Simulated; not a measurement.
The coordinates of a crystal:

```yaml
crystal:
  lattice:
    - [3.15738, 0.00000, 0.00000]
    - [0.00000, 3.97198, 0.00000]
    - [0.00000, 0.00000, 6.80016]
  atoms:
    - { symbol: Cu, position: [0.00000, 0.50000, 0.45742] }
    - { symbol: Cu, position: [0.50000, 0.00000, 0.54258] }
    - { symbol: Te, position: [0.00000, 0.00000, 0.21344] }
    - { symbol: Te, position: [0.50000, 0.50000, 0.78656] }
```

> What crystal do these data define?

Chemical formula CuTe. The space group is Pmmn (No. 59); the lattice is primitive orthorhombic. Cell content 2 Cu, 2 Te; Z = 2.

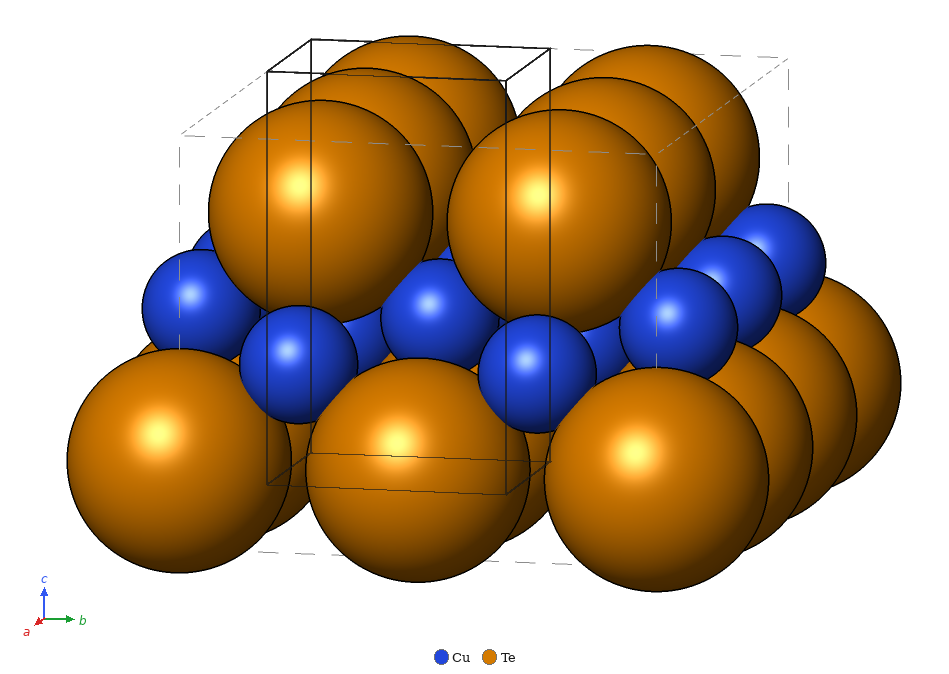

Space-filling drawing of the structure, looking slightly off an axis. Solid lines give the conventional unit cell, repeated here 3×2×1 times. Colours: copper blue, tellurium orange.

Origin of the cell: a structure as deposited in the Crystallography Open Database. Earlier steps of the study may have refined or changed the cell and positions. It went into a calculation with the program.

Run time: the PBE+D3(BJ) single point with spin-orbit coupling behind this (4 atoms in its input) took 12 min on one thread of Arm Neoverse V1. The host was shared, so the time is rough. The program was a development build.
